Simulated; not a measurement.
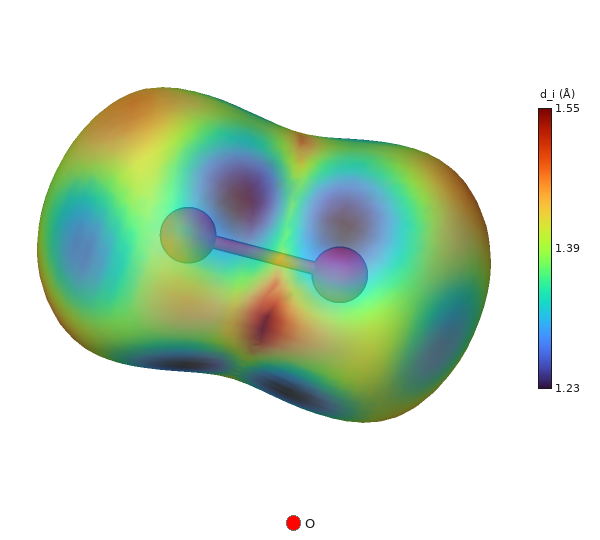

Hirshfeld surface computed for one O2 unit (covalently bonded non-metal atoms) in CsO (Immm, No. 71), coloured by d_i.

The surface is where the fragment's share of the procrystal density (the sum of the densities of spherically averaged neutral Hartree-Fock atoms) equals one half. d_i and d_e are the distances from the surface to the nearest nucleus inside and outside. From Rb on the atoms have core potentials, so only their outer electrons count.

The cell is taken from coordinates from a relaxation at fixed volume with the program, DFT PBEsol, scalar-relativistic, plane waves, PAW.

```cif
data_structure
_symmetry_space_group_name_H-M 'Immm'
_symmetry_Int_Tables_number 71
_cell_length_a 4.2358
_cell_length_b 6.3304
_cell_length_c 7.3920
_cell_angle_alpha 90.000
_cell_angle_beta 90.000
_cell_angle_gamma 90.000
_cell_volume 198.21
loop_
_atom_site_label
_atom_site_type_symbol
_atom_site_symmetry_multiplicity
_atom_site_Wyckoff_symbol
_atom_site_fract_x
_atom_site_fract_y
_atom_site_fract_z
_atom_site_occupancy
Cs1 Cs 4 i 0.50000 0.50000 0.75308 1
O1 O 4 g 0.00000 0.61697 0.00000 1
```

What is the shortest distance from the fragment to an atom outside it?

Answer. O–Cs, 2.89 Å.

How is the surface shared among contacts (nearest atom inside ··· nearest atom outside)?

Answer. O···Cs 100 %. The surface faces 8 neighbours with more than 2 % of its area each: 8 Cs.

Give the size and shape of the surface.

Answer. It encloses about 18.5 Å³, has an area of about 36 Å² and a globularity of 0.93 (1 for a sphere).

Timing: the PBEsol fixed-volume relaxation behind this (4 atoms in its input) took 25 s of wall time on 4 threads (processor not recorded). The program was a development build.
